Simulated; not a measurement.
**From Ag to Tl**

System: Ag (P6₃/mmc, 4 atoms in the cell).
Method of run A: DFT r2SCAN, scalar-relativistic, plane waves, PAW, no spin polarisation.
System of run B: Tl (P6₃/mmc, 4 atoms in the cell).

On run A: The structure derives from a Materials Project entry. On run B: The structure was made by swapping elements on the sites of another compound; it need not be a known phase. It belongs to a series of runs on one base structure; here: Ag -> Tl on all its sites. Text and figures count atoms from 1; the logs count them from 0 in places.

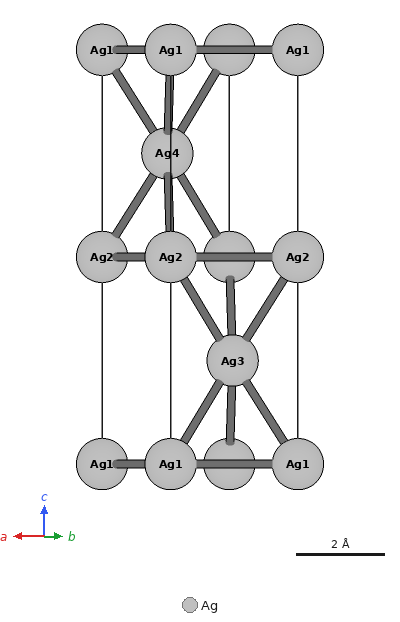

Fig. 1: The structure as given in the input (ball-and-stick view of the cell of the calculation, seen at an oblique angle; atoms are numbered from 1 in the order of the input). Near neighbours in the crystal (not all of them lie inside the picture): Ag has 12 Ag at 2.90 to 2.91 Å.

Input, run A:
```yaml
crystal:
  lattice:
    - [2.9111314733, 0.0, 0.0]
    - [-1.4555657366, 2.5211138096, 0.0]
    - [0.0, 0.0, 9.46370874]
  atoms:
    - { symbol: Ag, position: [0.0, 0.0, 0.0] }
    - { symbol: Ag, position: [0.0, 0.0, 0.5] }
    - { symbol: Ag, position: [0.33333333, 0.66666667, 0.25] }
    - { symbol: Ag, position: [0.66666667, 0.33333333, 0.75] }
basis:
  ecutwfc: 500
kpoints:
  mp_grid: { grid: [6, 6, 2] }
hamiltonian:
  xc: r2scan
scf:
  occupations: { method: gaussian, width: 0.1 }
output:
  forces: true
  stress: true
  eigenvalues: true
```

Command:
```bash
dft run input.yaml --threads 1 --pin off --max-ram 2560MiB --backend cpu --events-out ev --progress --plain --runs-dir out
```

Hardware: 1 thread of Oxide Virtual Turin-like (Zen 5), 32 GiB of memory available, shared host.

Output, shortened to warnings, some set-up lines, iterations and results (run A):
```
Basis set: ecut = 500 eV, 1775 PW (Γ), exchange–correlation on 96×96×288 points (64 copies of the dense FFT grid, shifted against one another)
Symmetry: 24 space group operations
k-points: 14 of 72
Initial density: superposition of atomic densities (neutral atoms: chi_scale 0, normalization atom), corrected by the library's trained network
[...]
SCF iter   1: F=—  HF=-30415.716591 eV  |F-HF|=—  |Δ(HF+E_count)|=         —  Δρ=1.19e-2  dr2=9.42e-2  dr2_τ=2.10e-3  ethr=1.77e-3  ⟨swp⟩=5.6  Hψ=2098  notcnv=0  defer=14
SCF iter   2: F=—  HF=-30415.698465 eV  |F-HF|=—  |Δ(HF+E_count)|=   1.81e-2  Δρ=5.42e-3  dr2=1.24e-2  dr2_τ=2.15e-3  ethr=1.24e-4  ⟨swp⟩=2.5  Hψ=1057  notcnv=0  defer=19
SCF iter   3: F=—  HF=-30415.699913 eV  |F-HF|=—  |Δ(HF+E_count)|=   1.45e-3  Δρ=2.13e-3  dr2=2.43e-3  dr2_τ=9.07e-5  ethr=1.64e-5  ⟨swp⟩=1.0  Hψ=610  notcnv=0  defer=9
SCF iter   4: F=—  HF=-30415.700031 eV  |F-HF|=—  |Δ(HF+E_count)|=   1.19e-4  Δρ=4.26e-4  dr2=5.91e-5  dr2_τ=8.87e-6  ethr=3.19e-6  ⟨swp⟩=2.0  Hψ=894  notcnv=0  defer=9
SCF iter   5: F=—  HF=-30415.700093 eV  |F-HF|=—  |Δ(HF+E_count)|=   6.20e-5  Δρ=8.62e-5  dr2=5.28e-6  dr2_τ=2.93e-7  ethr=7.78e-8  ⟨swp⟩=2.2  Hψ=1131  notcnv=0  defer=9
SCF iter   6: F=—  HF=-30415.700100 eV  |F-HF|=—  |Δ(HF+E_count)|=   6.94e-6  Δρ=3.76e-5  dr2=8.72e-7  dr2_τ=4.70e-8  ethr=6.95e-9  ⟨swp⟩=2.0  Hψ=919  notcnv=0  defer=9
SCF iter   7: F=-30415.700101 eV  HF=-30415.700101 eV  |F-HF|=5.19e-8  |Δ(HF+E_count)|=   6.60e-7  Δρ=1.19e-5  dr2=8.63e-8  dr2_τ=6.38e-9  ethr=1.32e-10  ⟨swp⟩=7.1  Hψ=3045  …
SCF 1 converged in 7 iterations: F = -30415.700101 eV  dr2 = 8.63e-8
SCF converged after 7 iterations
Free energy (F): -30415.700101 eV
Harris-Foulkes:  -30415.700101 eV  (|F-HF|=5.19e-8)
Internal energy: -30415.690159 eV  (E = F + TS)
E sigma→0 (E₀):  -30415.695130 eV
Entropy (-TS):   -0.009942 eV (-2.486 meV/atom)
Fermi energy:    16.783839 eV
--- Per-component energies (eV) ---
  E_band       = -1042.931506
  E_kinetic    = 2112.660231
  E_local      = -8909.234028  (includes V_loc(G=0)·N_el)
  E_nonlocal   = 325.348747
  E_hartree    = 4056.973295
  E_xc         = -713.737754
  E_vxc        = -1051.527793  (∫ρ·V_xc dr)
  E_paw        = -15689.889978  (= ΣΔE_a)
  E_vpaw       = -1709.855412  (= ΣTr[D̂ρ^β])
  E_aug_tail   = 0.000248  (compensation charges beyond the density's cutoff)
  E_vtau       = 75.710003  (kinetic-family band-sum trace: ∫τ·v_τ [+ j·A + Jᵃ·Aᵃ] dr)
  E_ewald      = -11595.773677
  E_core_change = -2.037243  (= ΣΔE_core)
  E_smearing   = -0.009942  (= −TS)
  E_closure    = -0.000000  (closes the sum)
  Σ components = -30415.700101   (vs F -30415.700101, Δ=0.00e0)
--- Forces (eV/Å), atoms counted from 1 ---
  atom   1  Ag    -0.00000000     0.00000000    -0.00000000
  atom   2  Ag    -0.00000000     0.00000000    -0.00000000
  atom   3  Ag    -0.00000000     0.00000000     0.00000000
  atom   4  Ag     0.00000000    -0.00000000     0.00000000
  max |Σ_I F_I| component: 2.31e-18 eV/Å
--- Stress (GPa, compression-positive) ---
        1.232582      -0.000000       0.000000
       -0.000000       1.232582       0.000000
        0.000000       0.000000      -1.536764
  P = ⅓ Tr σ = 0.3095 GPa (3.095 kbar)
```

The input of run B differs as follows (lines with − go, lines with + come):
```diff
-    - [2.9111314733, 0.0, 0.0]
-    - [-1.4555657366, 2.5211138096, 0.0]
-    - [0.0, 0.0, 9.46370874]
+    - [2.9033875864, 0.0, 0.0]
+    - [-1.4516937932, 2.5144074069, 0.0]
+    - [0.0, 0.0, 9.4833734398]
-    - { symbol: Ag, position: [0.0, 0.0, 0.0] }
-    - { symbol: Ag, position: [0.0, 0.0, 0.5] }
-    - { symbol: Ag, position: [0.33333333, 0.66666667, 0.25] }
-    - { symbol: Ag, position: [0.66666667, 0.33333333, 0.75] }
+    - { symbol: Tl, position: [0.0, 0.0, 0.0] }
+    - { symbol: Tl, position: [0.0, 0.0, 0.5] }
+    - { symbol: Tl, position: [0.3333333333, 0.6666666667, 0.25] }
+    - { symbol: Tl, position: [0.6666666667, 0.3333333333, 0.75] }
```

Predict how the results change.

The total energies belong to different systems, so their difference says nothing on which is more stable or more accurate. The pressure goes from 0.31 to 77.71 GPa. The volume per atom goes from 17.36 to 17.31 Å³. The number of SCF iterations is the same. The plane waves at Γ go from 1775 to 1763.

Output, shortened to warnings, some set-up lines, iterations and results (run B):
```
Basis set: ecut = 500 eV, 1763 PW (Γ), exchange–correlation on 96×96×288 points (64 copies of the dense FFT grid, shifted against one another)
Symmetry: 24 space group operations
k-points: 14 of 72
Initial density: superposition of atomic densities (neutral atoms: chi_scale 0, normalization atom), corrected by the library's trained network
[...]
SCF iter   1: F=—  HF=-45827.325227 eV  |F-HF|=—  |Δ(HF+E_count)|=         —  Δρ=1.43e-2  dr2=1.14e-1  dr2_τ=8.77e-2  ethr=1.77e-3  ⟨swp⟩=7.6  Hψ=2261  notcnv=0
SCF iter   2: F=—  HF=-45827.447462 eV  |F-HF|=—  |Δ(HF+E_count)|=   1.22e-1  Δρ=5.23e-3  dr2=1.79e-2  dr2_τ=2.16e-3  ethr=2.18e-4  ⟨swp⟩=2.0  Hψ=920  notcnv=0  defer=18
SCF iter   3: F=—  HF=-45827.445748 eV  |F-HF|=—  |Δ(HF+E_count)|=   1.71e-3  Δρ=9.43e-4  dr2=5.28e-4  dr2_τ=1.53e-5  ethr=3.43e-5  ⟨swp⟩=2.0  Hψ=794  notcnv=0  defer=18
SCF iter   4: F=—  HF=-45827.446621 eV  |F-HF|=—  |Δ(HF+E_count)|=   8.72e-4  Δρ=3.52e-4  dr2=7.06e-5  dr2_τ=1.74e-6  ethr=1.02e-6  ⟨swp⟩=2.0  Hψ=788  notcnv=0  defer=18
SCF iter   5: F=—  HF=-45827.446770 eV  |F-HF|=—  |Δ(HF+E_count)|=   1.50e-4  Δρ=5.12e-5  dr2=8.71e-7  dr2_τ=3.15e-7  ethr=1.36e-7  ⟨swp⟩=2.0  Hψ=798  notcnv=0  defer=18
SCF iter   6: F=—  HF=-45827.446774 eV  |F-HF|=—  |Δ(HF+E_count)|=   4.15e-6  Δρ=1.93e-5  dr2=2.13e-7  dr2_τ=1.12e-8  ethr=1.92e-10  ⟨swp⟩=9.1  Hψ=2199  notcnv=0
SCF iter   7: F=-45827.446775 eV  HF=-45827.446775 eV  |F-HF|=6.84e-9  |Δ(HF+E_count)|=   2.22e-7  Δρ=3.40e-6  dr2=6.28e-9  dr2_τ=4.59e-10  ethr=1.92e-10  ⟨swp⟩=4.9  Hψ=1738  …
SCF 1 converged in 7 iterations: F = -45827.446775 eV  dr2 = 6.28e-9
SCF converged after 7 iterations
Free energy (F): -45827.446775 eV
Harris-Foulkes:  -45827.446775 eV  (|F-HF|=6.84e-9)
Internal energy: -45827.439342 eV  (E = F + TS)
E sigma→0 (E₀):  -45827.443058 eV
Entropy (-TS):   -0.007432 eV (-1.858 meV/atom)
Fermi energy:    20.260263 eV
--- Per-component energies (eV) ---
  E_band       = 436.128407
  E_kinetic    = 1379.082890
  E_local      = -2283.308806  (includes V_loc(G=0)·N_el)
  E_nonlocal   = 1273.695542
  E_hartree    = 897.073339
  E_xc         = -891.928288
  E_vxc        = -650.863357  (∫ρ·V_xc dr)
  E_paw        = -40771.811911  (= ΣΔE_a)
  E_vpaw       = -1125.006863  (= ΣTr[D̂ρ^β])
  E_aug_tail   = 0.000067  (compensation charges beyond the density's cutoff)
  E_vtau       = 48.381945  (kinetic-family band-sum trace: ∫τ·v_τ [+ j·A + Jᵃ·Aᵃ] dr)
  E_ewald      = -5434.401219
  E_core_change = 4.159044  (= ΣΔE_core)
  E_smearing   = -0.007432  (= −TS)
  E_closure    = -0.000000  (closes the sum)
  Σ components = -45827.446775   (vs F -45827.446775, Δ=0.00e0)
--- Forces (eV/Å), atoms counted from 1 ---
  atom   1  Tl     0.00000000    -0.00000000     0.00000000
  atom   2  Tl     0.00000000    -0.00000000     0.00000000
  atom   3  Tl     0.00000000     0.00000000     0.00000000
  atom   4  Tl     0.00000000    -0.00000000    -0.00000000
  max |Σ_I F_I| component: 7.40e-17 eV/Å
--- Stress (GPa, compression-positive) ---
       76.028977       0.000000       0.000000
       -0.000000      76.028977       0.000000
        0.000000       0.000000      81.059710
  P = ⅓ Tr σ = 77.7059 GPa (777.059 kbar)
```

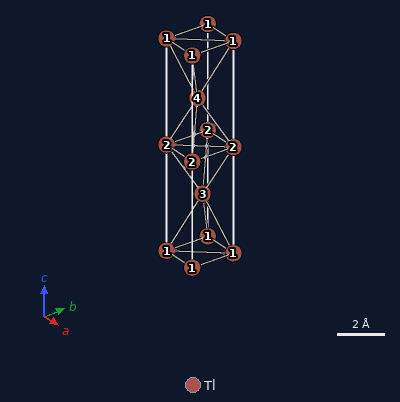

Fig. 2: The input structure of run B (ball-and-stick view of the cell of the calculation, seen slightly off an axis; atoms are numbered from 1 in the order of the input).

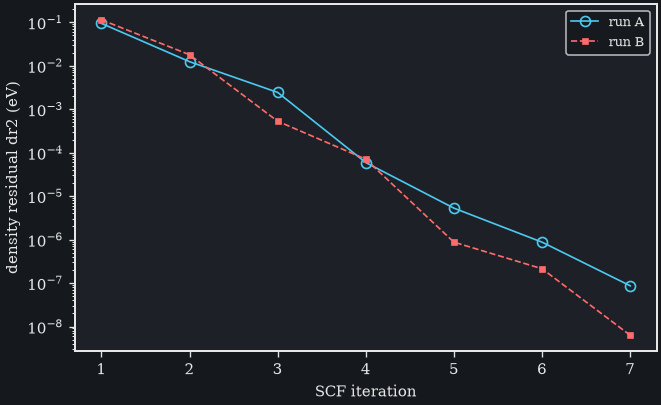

Fig. 3: Convergence of the two runs: density residual dr2 against the SCF iteration. Run A takes 7 iterations in all, and run B takes 7.

The two runs side by side:

| quantity | run A | run B |
| --- | --- | --- |
| outcome | converged | converged |
| free energy per atom (eV) | −7603.9250 | −11456.8617 |
| energy per atom, smearing taken to zero (eV) | −7603.9238 | −11456.8608 |
| gap on the mesh (eV) | 0.00 | 0.00 |
| pressure (GPa) | 0.31 | 77.71 |
| volume per atom (Å³) | 17.36 | 17.31 |
| largest force (eV/Å) | 0.000 | 0.000 |
| SCF iterations | 7 | 7 |
| irreducible k-points | 14 | 14 |
| plane waves at Γ | 1775 | 1763 |
| wall time (shared host) | 6.3 s | 4.7 s |

For run B: Spin–orbit coupling is left out, which matters for Tl. The cell is under a pressure of 78 GPa at this level, so it is not at its volume of zero pressure.
